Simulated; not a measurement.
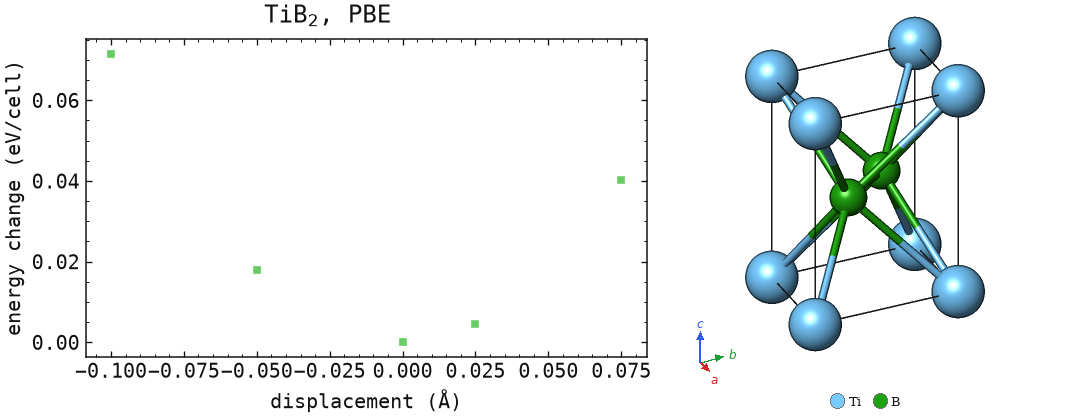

The picture above shows the energy change against displacement for TiB₂, space group P6/mmm (No. 191). The cell is drawn beside the plot.

Starting cell:
```
CELL_PARAMETERS angstrom
3.03180 0.00000 0.00000
-1.51590 2.62562 0.00000
0.00000 0.00000 3.22423
ATOMIC_POSITIONS crystal
Ti 0.00000 0.00000 0.00000
B 0.33333 0.66667 0.50000
B 0.66667 0.33333 0.50000
```

How it was computed, with an electronic-structure code: all atoms of one element of a crystal moved along a line, all else fixed, by plane-wave density functional theory with PAW datasets, free energies less that of the undisturbed cell, pressure positive in compression; scalar-relativistic. Level: PBE, no spin polarisation.

```
       setting                                             value
   wave cutoff                                            420 eV
        k mesh                                          18×18×14
   occupations                                          Gaussian
smearing width                                           0.15 eV
       k shift                            (0, 0, 0) (mesh steps)
         start                                           relaxed
 moved element                                                 B
     direction  (0.5774, 0.5774, 0.5774) (Cartesian unit vector)
```

From this curve and the settings, what does the calculation give for the force along the direction (sum over moved atoms) and pressure at the same points?

The force along the direction (sum over moved atoms) falls from 1.44 eV/Å at displacement −0.100 Å to −1.07 eV/Å at 0.075 Å, and changes sign near 0.000 Å. The pressure goes from 1.097 GPa at displacement −0.100 Å to 0.636 GPa at 0.075 Å, not monotonically, with a low of 0.045 GPa at 0.000 Å.

```tsv
displacement (Å)	force along the direction (sum over moved atoms) (eV/Å)	pressure (GPa)
-0.100	1.44	1.097
-0.050	0.72	0.308
0.000	0.00	0.045
0.025	-0.36	0.111
0.075	-1.07	0.636
```

Cost: 5 of the runs behind this (PBE single point; inputs of 3 atoms) needed 13 s to 1.9 min of wall time each (median 1.9 min), on one thread of Arm Neoverse N1. Launch command: `dft run input.yaml --threads 1 --pin off --max-ram 2560MiB --backend cpu --events-out ev --progress --plain --runs-dir out`. The hosts were shared with other jobs. The program was a development build.
